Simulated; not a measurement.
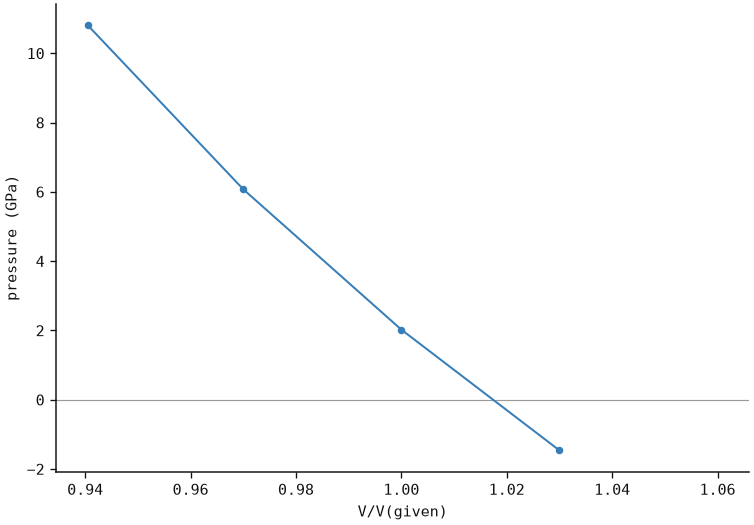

The figure shows the pressure against V/V(given) for EuN, space group Fm-3m (No. 225).

Cell as given: a = 3.545 Å, b = 3.545 Å, c = 3.545 Å, α = 60.00°, β = 60.00°, γ = 60.00°; 2 atoms.

Calculation: periodic Kohn-Sham DFT of a crystal at fixed atoms, scaled to the stated factor times the given cell; pressure positive in compression. Level: PBE, collinear spin. The state reached is ferromagnetic.

```tsv
setting	value
method	frozen-core PAW
relativity	scalar
k mesh	11×11×11
occupations	Fermi–Dirac
smearing width	0.03 eV
wave cutoff	420 eV
PAW set	soft_2
```

V(given) is 15.76 Å³/atom.

The point at V/V(given) 1.060 is left out of the plot. What does the calculation give there?

```
V/V(given)  pressure (GPa)
     1.060            -4.5
```

Keep in mind: no spin-orbit coupling on heavy atoms; open f shell, the state may not be the lowest.

Timing: 5 timed runs behind this (inputs of 2 atoms) needed 7.9 to 18 s of wall time each (median 8.2 s), on one thread of Arm Neoverse V2. The hosts were shared with other jobs. The program was a development build.
